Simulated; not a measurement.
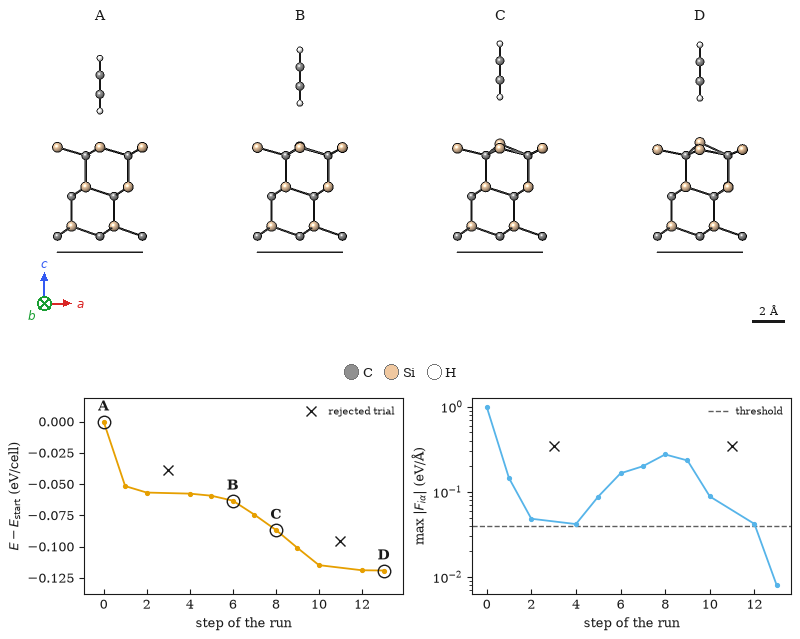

Frames of a constrained relaxation of a slab of composition Si6HC7 (cut from the F-43m phase), marked on the history of the run. Style: ball-and-stick. Shown: the cell of the calculation, outlined in the plane, without the vacuum (origin shifted), along the b axis.

Case: 1 C2H2 a cell, upright, over a top Si site. The slab is the (1 1 1) face of SiC with C2H2 on it. 12 atoms are held fixed.

Theory: DFT PBE+D3(BJ), scalar-relativistic, plane waves, PAW. Set-up: plane-wave cutoff 420 eV; k-point mesh 3 × 3 × 1; occupations gaussian; smearing width 0.05 eV; no spin polarisation; dipole correction; atoms relaxed in a fixed cell; force threshold 0.04 eV/Å; at most 100 steps.

> What happens along the run?

Over 11 accepted moves (13 points after the start) the energy falls by 0.119 eV per cell of the calculation. Largest force component left free by the constraints: 1 eV/Å at the start, 0.008 eV/Å at the end. The line search rejected the trial steps at points 3, 11 of the run, counted from 0. The atom that moves furthest is an H atom (0.84 Å along the normal (+c)). Largest moves by element: H 0.84 Å, C 0.82 Å, Si 0.31 Å. The lattice vectors keep their values. Near-neighbour distances that change, for instance: C–Si 1.849 → 1.925 Å, C–Si 1.967 → 2.009 Å, C–Si 1.849 → 1.818 Å, C–H 1.058 → 1.080 Å. Bond angles that change, for instance: Si–C–Si 106.3° → 115.6°, C–Si–C 112.5° → 103.6°, C–Si–C 112.5° → 118.5°. From step 0 to 6: C and H atoms move most (0.52 Å), energy −63.2 meV per cell of the calculation. From step 6 to 8: C and H atoms move most (0.39 Å), energy −23.4 meV per cell of the calculation. From step 8 to 13: a Si atom moves most (0.09 Å), energy −32.5 meV per cell of the calculation.

```
step  E − E(0), meV/atom  largest force component, eV/Å      note
   0                0.00                         1.0034          
   1               -1.84                         0.1457          
   2               -2.03                         0.0485          
   3               -1.37                         0.3480  rejected
   4               -2.06                         0.0420          
   5               -2.12                         0.0882          
   6               -2.26                         0.1656          
   7               -2.66                         0.2005          
   8               -3.09                         0.2759          
   9               -3.61                         0.2343          
  10               -4.10                         0.0886          
  11               -3.41                         0.3450  rejected
  12               -4.25                         0.0422          
  13               -4.25                         0.0080
```

Limits of the set-up: the periodic images lie only 6.1 Å apart, so the values are limited by the cell's size.

The PBE+D3(BJ) relaxation behind this (28 atoms in its input) took 4.5 min on 2 threads of Arm Neoverse V1, with a peak memory of 1.2 GiB. Command: `dft run input.yaml --threads 2 --pin off --max-ram 5120MiB --backend cpu --events-out ev --progress --plain --runs-dir out`. The host was shared, so the time is rough. The program was a development build.
